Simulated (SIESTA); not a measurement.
# Fe: 7 runs along one coordinate

System: Fe (1 atom in the cell).
Method: Kohn-Sham DFT of a periodic cell, PBE, PseudoDojo 0.4 standard, converted to PSML, spin-polarised (SIESTA 5.4.2).

The 7 runs differ only in the geometry, by an even scaling of the cell at fixed fractional positions. The structure derives from a Materials Project entry.

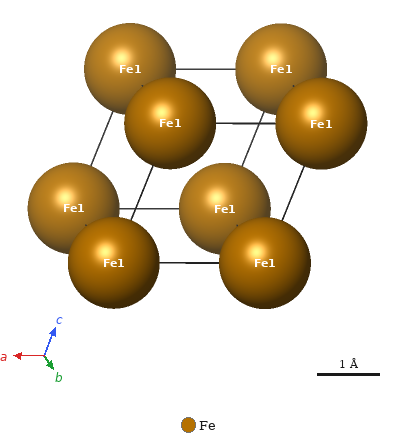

Figure 1. The structure of run 4 (spheres-only view of the reduced cell, seen at an oblique angle; atoms are numbered from 1 in the order of the input).

### Input of run 4
```
SystemName                      Fe
SystemLabel                     Fe
NumberOfSpecies                 1
NumberOfAtoms                   1
%block ChemicalSpeciesLabel
  1  26 Fe
%endblock ChemicalSpeciesLabel

LatticeConstant                 1.0 Ang
%block LatticeVectors
     0.0000000000     1.9417396906     1.9651051623
     1.4984397099     0.0000000000     1.9651051623
     1.4984397099     1.9417396906     0.0000000000
%endblock LatticeVectors
AtomicCoordinatesFormat         Fractional
%block AtomicCoordinatesAndAtomicSpecies
     0.0000000000     0.0000000000     0.0000000000  1  Fe
%endblock AtomicCoordinatesAndAtomicSpecies

%block kgrid.MonkhorstPack
   13   0   0  0.0
    0  13   0  0.0
    0   0  13  0.0
%endblock kgrid.MonkhorstPack
XC.Functional                   GGA
XC.Authors                      PBE
PAO.BasisSize                   DZP
PAO.EnergyShift                 0.002 Ry
Mesh.Cutoff                     800 Ry
Spin                            polarized
%block DM.InitSpin
    1   3.000
%endblock DM.InitSpin
OccupationFunction              FD
ElectronicTemperature           0.05 eV
MaxSCFIterations                200
SCF.MustConverge                false
SCF.Mixer.Method                Pulay
SCF.Mixer.Weight                0.1
SCF.Mixer.History               10
SCF.DM.Tolerance                5.0e-05
SCF.H.Tolerance                 1.0e-03 eV
WriteForces                     true
Charge.Mulliken                 end
```

Command:
```bash
siesta < Fe.fdf > Fe.out 2>&1
```

Run 3 differs from it as follows:
```diff
-     0.0000000000     1.9417396906     1.9651051623
-     1.4984397099     0.0000000000     1.9651051623
-     1.4984397099     1.9417396906     0.0000000000
+     0.0000000000     1.9287074879     1.9519161397
+     1.4883827645     0.0000000000     1.9519161397
+     1.4883827645     1.9287074879     0.0000000000
```

### Results, with one run withheld

| run | volume per atom (Å³) | free energy per atom, from the lowest run given (meV) | pressure (GPa) |
| --- | --- | --- | --- |
| 1 | 10.749 | 30.92 | 14.06 |
| 2 | 10.978 | 14.25 | 9.30 |
| 3 | 11.207 | ? | ? |
| 4 | 11.435 | 0.00 | 1.20 |
| 5 | 11.664 | 0.89 | −2.25 |
| 6 | 11.893 | 5.92 | −4.53 |
| 7 | 12.121 | 12.91 | −5.30 |

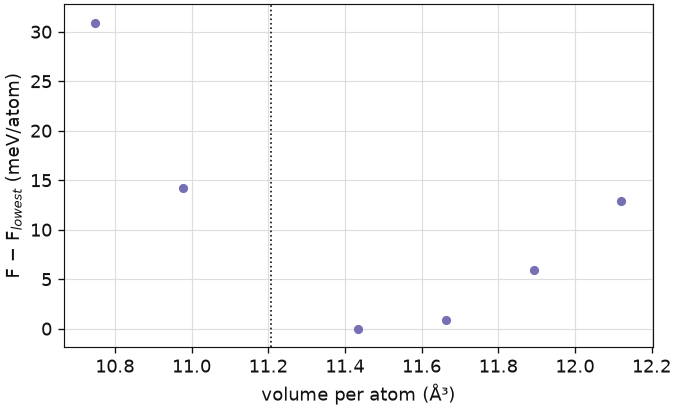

Figure 2. Free energy per atom of the runs given; the dotted line marks run 3.

Estimate the energy of run 3 from the others.

A cubic polynomial in V^(−2/3) (the Birch–Murnaghan form), fitted to the 6 runs given, misses them by at most 0.36 meV per atom. With x = V^(−2/3) − 0.19678 Å⁻², it reads F = 0.12104 + 387.26 x + 3.3537e+05 x² + 5.0797e+06 x³ (meV per atom). At run 3 it gives 4.20 meV per atom, and the run itself gives 4.36. The slope of the fit gives a pressure −dF/dV of 4.69 GPa there, and the run prints 4.72 GPa. The fit has its minimum at 11.507 Å³ per atom, where V d²F/dV² gives 156 GPa. Cell shape and fractional positions are held, so this is the stiffness under even scaling; the relaxed bulk modulus wasn't computed.

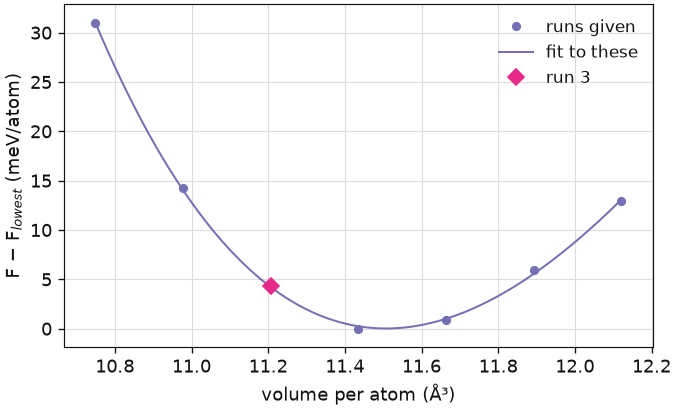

Figure 3. The fit and the withheld run.

### Some lines of the output (run 3)
```
[...]
outcell: Cell volume (Ang**3)        :     11.2066
stepf: Fermi-Dirac step function
siesta: Etot    =     -3409.490226
siesta: FreeEng =     -3409.499554
        iscf     Eharris(eV)        E_KS(eV)     FreeEng(eV)     dDmax    Ef(eV) dHmax(eV)
siesta: E_KS(eV) =            -3410.3591
siesta: E_KS - E_eggbox =     -3410.3591
siesta: Etot    =     -3410.359088
siesta: FreeEng =     -3410.368181
siesta:         Fermi =      -6.595813
siesta: Cell volume =         11.206556 Ang**3
    Orbital volume contribution        =           1.030726 eV
```

Notes: Points of doubt noted for this run: mulliken charges of long orbitals. With a small basis of atomic orbitals these values can differ much from converged plane-wave results.

Timing: 7 timed runs behind this (PBE single point) took 68 to 81 s of wall time each (median 79 s), on one thread of Arm Neoverse V2. Launch command of the longest: `siesta Fe.fdf > Fe.out 2>&1`. The hosts were shared with other jobs, which can slow a run.
